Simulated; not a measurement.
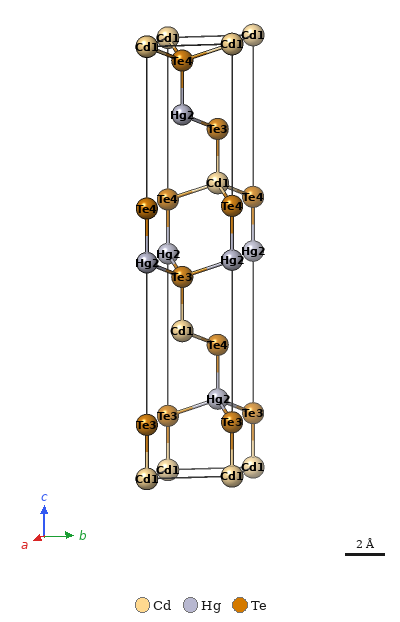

The input geometry (ball-and-stick view of the cell 3 times as large as that of the calculation, set on its symmetry axes, seen slightly off an axis; atoms are numbered from 1 in the order of the input). Near neighbours in the crystal (not all of them lie inside the picture): Cd has 4 Te at 2.84 Å; Hg has 4 Te at 2.85 Å; Te has 1 Cd at 2.84 Å and 3 Hg at 2.85 Å; Te has 3 Cd at 2.84 Å and 1 Hg at 2.85 Å.

Run report: CdHgTe₂, geometry relaxation (part 1 of 2)

System: CdHgTe₂ (4 atoms in the cell).
Method: DFT PBE, scalar-relativistic, plane waves, PAW, PAW set soft_1, no spin polarisation.

The structure derives from a Materials Project entry. Figures and captions count atoms from 1; the log counts them from 0 in places.

## Log
```
basis.fft_grid_basis auto: the FFT boxes are laid along the combinations [[1, -1, 0], [0, 1, 0], [0, -1, 1]] of the cell's own vectors, 4.647, 8.044 and 4.647 Å long. The dense box has 32×54×32 points. Along the cell's own vectors, as sized, it would have 54×54×54, 2.85 times as many. Of the 6 symmetry operations that the crystal satisfies within crystal.symmetry.tolerance (time reversal apart; of a slab, those that keep its plane) the dense box along the cell's own vectors carries 6, and the one as laid loses 4 of those. basis.fft_grid_basis: typed keeps the cell's own vectors: state it where this run's energies or levels are differenced outside the engine with another run's, or held beside a run that keeps those vectors. Those combinations have planes normal to reciprocal vector 3, as the cell's own vectors have. Each planar average written beside output.write_density, output.write_potential has a row for each plane of the box: 32. The volumetric files lie along those combinations, not along the cell's own vectors: a cube or XSF file states them, and fields.json those of NumPy files.
Engine: dft, aarch64-unknown-linux-gnu
Pseudopotentials: kind: paw
Pseudopotential: Cd, paw, valence charge 20, recommended cutoff 420 eV (normal), [file]
Pseudopotential: Hg, paw, valence charge 20, recommended cutoff 420 eV (normal), [file]
Pseudopotential: Te, paw, valence charge 16, recommended cutoff 420 eV (normal), [file]
Functional definition: PBE
  parameter kappa = 0.804
  parameter beta = 0.06672455060314922
  exchange = pbe_x(kappa = kappa, mu = beta*pi^2/3)
  correlation = pbe_c(beta = beta)
Crystal: 4 atoms, lattice volume = 141.836 Å³
Basis set: ecut = 420 eV, 2791 PW (Γ), FFT grids on a1−a2, a2, −a2+a3, exchange–correlation on 64×108×64 points (8 copies of the dense FFT grid, shifted against one another)
Bands: 44, of which v1, the nominal top of the filled ones, is band 36 counted from 1 (35 counted from 0)
Symmetry: 6 space group operations
Space group: R3m (ITA 160), of the structure as read, at distance tolerance 5.2e-5 Å
k-points: 189 of 1728 (time reversal used)
Non-local potential: Cd, projectors of the file, l = 0: 3, l = 1: 2, l = 2: 2, l = 3: 1
Non-local potential: Hg, projectors of the file, l = 0: 3, l = 1: 2, l = 2: 2, l = 3: 1
Non-local potential: Te, projectors of the file, l = 0: 2, l = 1: 2, l = 2: 2, l = 3: 1
PAW form: soft (Blöchl's): semilocal exchange-correlation on the pseudo side does not see the compensation charge
PAW one-centre angular grid: Cd, 590 points (default); XC on 64 Gauss nodes
PAW one-centre angular grid: Hg, 590 points (default); XC on 64 Gauss nodes
PAW one-centre angular grid: Te, 590 points (default); XC on 64 Gauss nodes
Initial density: superposition of atomic densities (chi_scale 0.1, normalization cell, long waves kept (reshape's long-wave potential 0.15 eV rms))
Initial wavefunctions: pseudopotential atomic-orbital guess
Functional: x = pbe(κ = 0.804, μ = 0.2195149727645171), c = pbe(β = 0.06672455060314922)
SCF iter   1: F=—  HF=-36032.142409 eV  |F-HF|=—  |Δ(HF+E_count)|=         —  Δρ=2.91e-2  dr2=2.69e0  ethr=3.10e-3  ⟨swp⟩=9.9  Hψ=38544  notcnv=0  defer=32
preconditioner: auto → Resta (q_TF=auto, 2.437 Å⁻¹)  ε∞=4.0  [insulator: Δε(μ)=0.202 eV  Ē_g=10.751 eV  σ=0.100 eV  W_gap=0.73  n_scr=28 (ndim 8)  ℏωp=18.7 eV  f_vac=0.179  D(μ)=0.09/eV (n_scr^D=0)  ε∞_Penn≈4.0]
SCF iter   2: F=—  HF=-36031.521052 eV  |F-HF|=—  |Δ(HF+E_count)|=   6.21e-1  Δρ=1.10e-2  dr2=3.32e-1  ethr=3.10e-3  ⟨swp⟩=3.0  Hψ=14789  notcnv=0  defer=483
SCF iter   3: F=—  HF=-36031.447886 eV  |F-HF|=—  |Δ(HF+E_count)|=   7.32e-2  Δρ=4.27e-3  dr2=3.85e-2  ethr=4.62e-4  ⟨swp⟩=2.7  Hψ=11134  notcnv=0  defer=477
SCF iter   4: F=—  HF=-36031.443741 eV  |F-HF|=—  |Δ(HF+E_count)|=   4.14e-3  Δρ=1.08e-3  dr2=1.99e-3  ethr=5.35e-5  ⟨swp⟩=2.0  Hψ=10506  notcnv=0  defer=477
SCF iter   5: F=—  HF=-36031.444201 eV  |F-HF|=—  |Δ(HF+E_count)|=   4.59e-4  Δρ=2.78e-4  dr2=2.13e-4  ethr=2.76e-6  ⟨swp⟩=2.0  Hψ=13077  notcnv=0  defer=470
SCF iter   6: F=—  HF=-36031.444395 eV  |F-HF|=—  |Δ(HF+E_count)|=   1.95e-4  Δρ=1.03e-4  dr2=2.62e-5  ethr=2.95e-7  ⟨swp⟩=2.0  Hψ=11247  notcnv=0  defer=470
SCF iter   7: F=—  HF=-36031.444467 eV  |F-HF|=—  |Δ(HF+E_count)|=   7.16e-5  Δρ=3.84e-5  dr2=2.59e-6  ethr=3.64e-8  ⟨swp⟩=2.0  Hψ=11262  notcnv=0  defer=470
SCF iter   8: F=—  HF=-36031.444469 eV  |F-HF|=—  |Δ(HF+E_count)|=   2.28e-6  Δρ=1.58e-5  dr2=2.97e-7  ethr=3.59e-9  ⟨swp⟩=2.3  Hψ=14250  notcnv=0  defer=470
SCF iter   9: F=-36031.444470 eV  HF=-36031.444470 eV  |F-HF|=4.46e-8  |Δ(HF+E_count)|=   5.19e-7  Δρ=3.35e-6  dr2=2.00e-8  ethr=1.39e-10  ⟨swp⟩=19.3  Hψ=68301  notcnv=0
SCF 1 converged in 9 iterations: F = -36031.444470 eV  dr2 = 2.00e-8
  greatest PAW one-centre occupation: 1.000 electrons in one spin orbital (limit 2), on the Hg atom at site 1 (counted from 0), in its partial waves of l = 0
relax step   1: F+E_penalty+E_count = -36031.44446978 eV  Δ(F+E_penalty+E_count) = +0.000e0 eV  max|allowed force component| = 2.188e-2 eV/Å  Δτ_max = 0.0000 Å  P = +1.094 GPa  Ω = 141.836 Å³  (9 SCF iters, dr2 threshold 1.00e-7 eV, accepted)
Crystal: 4 atoms, lattice volume = 148.085 Å³
Basis set: ecut = 420 eV, 2917 PW (Γ), FFT grids on a1−a2, a2, −a2+a3, exchange–correlation on 64×108×64 points (8 copies of the dense FFT grid, shifted against one another)
Initial density: handed on by an earlier stage of this run
Initial wavefunctions: those handed on with the density
iter 1 solved again at ethr=1.11e-5 eV; its pass at ethr=3.10e-3 eV (dr2=8.01e-3 eV) is discarded
SCF iter   1: F=—  HF=-36031.456474 eV  |F-HF|=—  |Δ(HF+E_count)|=         —  Δρ=1.35e-3  dr2=8.29e-3  ethr=1.11e-5  ⟨swp⟩=2.5  Hψ=42249  notcnv=0
preconditioner: auto → Resta (q_TF=auto, 2.419 Å⁻¹)  ε∞=4.0  [insulator: Δε(μ)=0.230 eV  Ē_g=10.632 eV  σ=0.100 eV  W_gap=0.88  n_scr=28 (ndim 8)  ℏωp=18.3 eV  f_vac=0.211  D(μ)=0.04/eV (n_scr^D=0)  ε∞_Penn≈4.0]
SCF iter   2: F=—  HF=-36031.454685 eV  |F-HF|=—  |Δ(HF+E_count)|=   1.79e-3  Δρ=5.61e-4  dr2=1.18e-3  ethr=1.11e-5  ⟨swp⟩=2.0  Hψ=10464  notcnv=0
SCF iter   3: F=—  HF=-36031.454456 eV  |F-HF|=—  |Δ(HF+E_count)|=   2.29e-4  Δρ=2.00e-4  dr2=1.25e-4  ethr=1.64e-6  ⟨swp⟩=2.0  Hψ=9123  notcnv=0
SCF iter   4: F=—  HF=-36031.454477 eV  |F-HF|=—  |Δ(HF+E_count)|=   2.08e-5  Δρ=6.06e-5  dr2=1.06e-5  ethr=1.73e-7  ⟨swp⟩=2.1  Hψ=11568  notcnv=0
SCF iter   5: F=—  HF=-36031.454485 eV  |F-HF|=—  |Δ(HF+E_count)|=   7.61e-6  Δρ=2.83e-5  dr2=1.75e-6  ethr=1.47e-8  ⟨swp⟩=2.0  Hψ=11743  notcnv=0
SCF iter   6: F=-36031.454487 eV  HF=-36031.454487 eV  |F-HF|=2.68e-7  |Δ(HF+E_count)|=   1.95e-6  Δρ=1.02e-5  dr2=1.71e-7  ethr=5.56e-10  ⟨swp⟩=13.5  Hψ=63937  notcnv=0
SCF 2 converged in 6 iterations: F = -36031.454487 eV  dr2 = 1.71e-7
relax step   2: F+E_penalty+E_count = -36031.45448690 eV  Δ(F+E_penalty+E_count) = -1.002e-2 eV  max|allowed force component| = 2.834e-2 eV/Å  Δτ_max = 0.0080 Å  P = -0.456 GPa  Ω = 148.085 Å³  energy of the carried Pulay correction = -1.062e-3 eV  (6 SCF iters, dr2 threshold 4.00e-7 eV, accepted)
Crystal: 4 atoms, lattice volume = 146.205 Å³
Basis set: ecut = 420 eV, 2905 PW (Γ), FFT grids on a1−a2, a2, −a2+a3, exchange–correlation on 64×108×64 points (8 copies of the dense FFT grid, shifted against one another)
iter 1 solved again at ethr=1.18e-6 eV; its pass at ethr=3.10e-3 eV (dr2=8.48e-4 eV) is discarded
SCF iter   1: F=—  HF=-36031.458004 eV  |F-HF|=—  |Δ(HF+E_count)|=         —  Δρ=4.35e-4  dr2=8.48e-4  ethr=1.18e-6  ⟨swp⟩=2.1  Hψ=45762  notcnv=0
preconditioner: auto → Resta (q_TF=auto, 2.424 Å⁻¹)  ε∞=4.0  [insulator: Δε(μ)=0.241 eV  Ē_g=10.669 eV  σ=0.100 eV  W_gap=0.88  n_scr=28 (ndim 8)  ℏωp=18.4 eV  f_vac=0.205  D(μ)=0.04/eV (n_scr^D=0)  ε∞_Penn≈4.0]
SCF iter   2: F=—  HF=-36031.457822 eV  |F-HF|=—  |Δ(HF+E_count)|=   1.82e-4  Δρ=1.86e-4  dr2=1.28e-4  ethr=1.18e-6  ⟨swp⟩=2.0  Hψ=10235  notcnv=0
SCF iter   3: F=—  HF=-36031.457804 eV  |F-HF|=—  |Δ(HF+E_count)|=   1.82e-5  Δρ=6.51e-5  dr2=1.27e-5  ethr=1.78e-7  ⟨swp⟩=2.0  Hψ=9157  notcnv=0
SCF iter   4: F=—  HF=-36031.457803 eV  |F-HF|=—  |Δ(HF+E_count)|=   5.37e-7  Δρ=1.91e-5  dr2=9.85e-7  ethr=1.76e-8  ⟨swp⟩=2.1  Hψ=11039  notcnv=0
SCF iter   5: F=-36031.457804 eV  HF=-36031.457804 eV  |F-HF|=1.23e-7  |Δ(HF+E_count)|=   4.37e-7  Δρ=7.99e-6  dr2=1.48e-7  ethr=5.56e-10  ⟨swp⟩=12.4  Hψ=61328  notcnv=0
SCF 3 converged in 5 iterations: F = -36031.457804 eV  dr2 = 1.48e-7
relax step   3: F+E_penalty+E_count = -36031.45780398 eV  Δ(F+E_penalty+E_count) = -3.317e-3 eV  max|allowed force component| = 6.779e-3 eV/Å  Δτ_max = 0.0054 Å  P = -0.030 GPa  Ω = 146.205 Å³  energy of the carried Pulay correction = -7.504e-4 eV  (5 SCF iters, dr2 threshold 4.00e-7 eV, accepted)
Crystal: 4 atoms, lattice volume = 146.051 Å³
Basis set: ecut = 420 eV, 2869 PW (Γ), FFT grids on a1−a2, a2, −a2+a3, exchange–correlation on 64×108×64 points (8 copies of the dense FFT grid, shifted against one another)
iter 1 solved again at ethr=1.10e-8 eV; its pass at ethr=3.10e-3 eV (dr2=7.93e-6 eV) is discarded
SCF iter   1: F=—  HF=-36031.457824 eV  |F-HF|=—  |Δ(HF+E_count)|=         —  Δρ=6.13e-5  dr2=5.14e-6  ethr=1.10e-8  ⟨swp⟩=3.1  Hψ=38866  notcnv=0
preconditioner: auto → Resta (q_TF=auto, 2.425 Å⁻¹)  ε∞=4.0  [insulator: Δε(μ)=0.244 eV  Ē_g=10.676 eV  σ=0.100 eV  W_gap=0.88  n_scr=28 (ndim 8)  ℏωp=18.4 eV  f_vac=0.205  D(μ)=0.04/eV (n_scr^D=0)  ε∞_Penn≈4.0]
SCF iter   2: F=—  HF=-36031.457845 eV  |F-HF|=—  |Δ(HF+E_count)|=   2.09e-5  Δρ=3.33e-5  dr2=1.37e-6  ethr=7.14e-9  ⟨swp⟩=1.3  Hψ=8485  notcnv=0
SCF iter   3: F=—  HF=-36031.457845 eV  |F-HF|=—  |Δ(HF+E_count)|=   8.87e-8  Δρ=7.27e-6  dr2=9.97e-8  ethr=1.90e-9  ⟨swp⟩=2.2  Hψ=10472  notcnv=0
SCF iter   4: F=—  HF=-36031.457845 eV  |F-HF|=—  |Δ(HF+E_count)|=   5.66e-8  Δρ=2.52e-6  dr2=1.68e-8  ethr=1.38e-10  ⟨swp⟩=2.0  Hψ=14898  notcnv=0
SCF iter   5: F=-36031.457845 eV  HF=-36031.457845 eV  |F-HF|=3.61e-9  |Δ(HF+E_count)|=   1.57e-8  Δρ=9.65e-7  dr2=2.07e-9  ethr=3.99e-12  ⟨swp⟩=10.5  Hψ=51698  notcnv=0
SCF 4 converged in 5 iterations: F = -36031.457845 eV  dr2 = 2.07e-9
relax step   4: F+E_penalty+E_count = -36031.45784511 eV  Δ(F+E_penalty+E_count) = -4.113e-5 eV  max|allowed force component| = 4.933e-3 eV/Å  Δτ_max = 0.0018 Å  P = +0.005 GPa  Ω = 146.051 Å³  energy of the carried Pulay correction = -7.246e-4 eV  (5 SCF iters, dr2 threshold 2.87e-9 eV, accepted)
Basis set: ecut = 420 eV, 2869 PW (Γ), FFT grids on a1−a2, a2, −a2+a3, exchange–correlation on 64×120×64 points (8 copies of the dense FFT grid, shifted against one another)
Initial wavefunctions: pseudopotential atomic-orbital guess (no wavefunctions were taken with the density)
iter 1 solved again at ethr=1.70e-6 eV; its pass at ethr=3.10e-3 eV (dr2=1.22e-3 eV) is discarded
SCF iter   1: F=—  HF=-36031.455959 eV  |F-HF|=—  |Δ(HF+E_count)|=         —  Δρ=1.95e-4  dr2=1.81e-6  ethr=1.70e-6  ⟨swp⟩=3.2  Hψ=57335  notcnv=0
eigensolver tolerance schedule: the retry pair's looser diagonalisation over-reported the residual by 674.28 of it (diagonalisation noise at 0.59 of the residual, at the tolerance the schedule requests for it); recorded, not acted on — ethr = c·dr2/N_el stays at c = 1.0e-1
preconditioner: auto → Resta (q_TF=auto, 2.425 Å⁻¹)  ε∞=4.0  [insulator: Δε(μ)=0.244 eV  Ē_g=10.677 eV  σ=0.100 eV  W_gap=0.88  n_scr=28 (ndim 8)  ℏωp=18.4 eV  f_vac=0.204  D(μ)=0.04/eV (n_scr^D=0)  ε∞_Penn≈4.0]
SCF iter   2: F=—  HF=-36031.457892 eV  |F-HF|=—  |Δ(HF+E_count)|=   1.93e-3  Δρ=9.84e-5  dr2=4.09e-7  ethr=2.52e-9  ⟨swp⟩=2.8  Hψ=15513  notcnv=0
SCF iter   3: F=—  HF=-36031.458540 eV  |F-HF|=—  |Δ(HF+E_count)|=   6.47e-4  Δρ=1.31e-5  dr2=1.28e-8  ethr=5.68e-10  ⟨swp⟩=2.1  Hψ=11784  notcnv=0
SCF iter   4: F=—  HF=-36031.458551 eV  |F-HF|=—  |Δ(HF+E_count)|=   1.10e-5  Δρ=1.17e-6  dr2=1.38e-9  ethr=1.78e-11  ⟨swp⟩=2.0  Hψ=14744  notcnv=0
SCF iter   5: F=—  HF=-36031.458551 eV  |F-HF|=—  |Δ(HF+E_count)|=   3.66e-8  Δρ=3.58e-7  dr2=3.82e-10  ethr=1.92e-12  ⟨swp⟩=2.0  Hψ=14895  notcnv=0
SCF iter   6: F=—  HF=-36031.458551 eV  |F-HF|=—  |Δ(HF+E_count)|=  8.80e-10  Δρ=1.43e-7  dr2=7.82e-11  ethr=1.00e-12  ⟨swp⟩=2.0  Hψ=10394  notcnv=0
SCF iter   7: F=-36031.458551 eV  HF=-36031.458551 eV  |F-HF|=1.46e-11  |Δ(HF+E_count)|=  1.75e-10  Δρ=5.24e-8  dr2=5.60e-12  ethr=1.00e-12  ⟨swp⟩=8.7  Hψ=41039  notcnv=0
SCF 5 converged in 7 iterations: F = -36031.458551 eV  dr2 = 5.60e-12
relax step   5: F+E_penalty+E_count = -36031.45855081 eV  Δ(F+E_penalty+E_count) = -7.057e-4 eV  max|allowed force component| = 4.946e-3 eV/Å  Δτ_max = 0.0000 Å  P = +0.003 GPa  Ω = 146.051 Å³  stress off target by 3.72e-3 GPa  SCF on the basis re-selected at this cell (its energy is not comparable with the rows above)  (7 SCF iters)
```

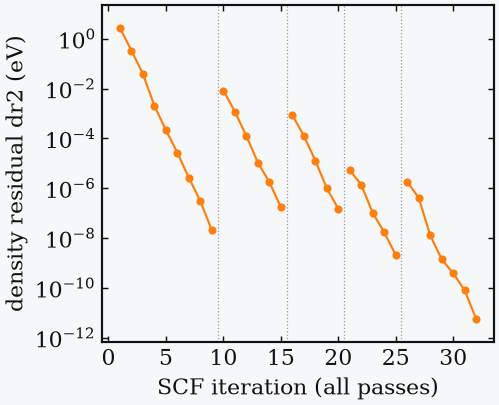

Convergence of the self-consistent field: density residual dr2 against the SCF iteration. The dotted lines part the SCF passes of the relaxation: geometry steps, rejected trials and re-solves on a re-selected basis. The 5 passes take 5 to 9 iterations each, 32 in all.

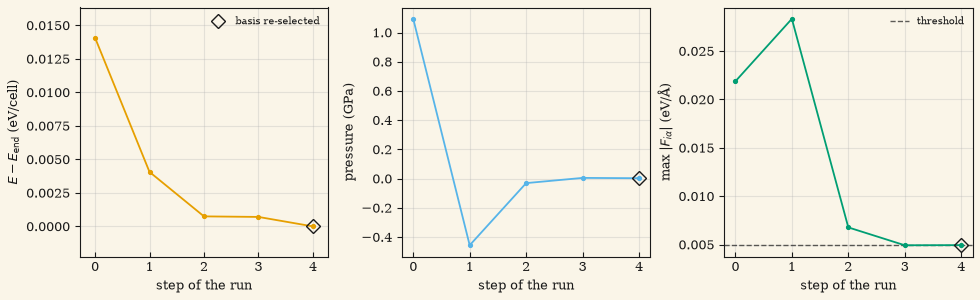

Progress of the relaxation, step by step (the first geometry is step 0 here and step 1 in the log).

Timing: a run of the PBE cell relaxation behind this (4 atoms in its input) took 2.8 min of wall time on 4 threads of AMD EPYC 7R43 (Zen 3), with a peak memory of 1.1 GiB. Command: `dft run input.yaml --threads 4 --pin off --max-ram 8192MiB --backend cpu --events-out ev --progress --plain --runs-dir out`. The host was shared with other jobs. The program was a development build.
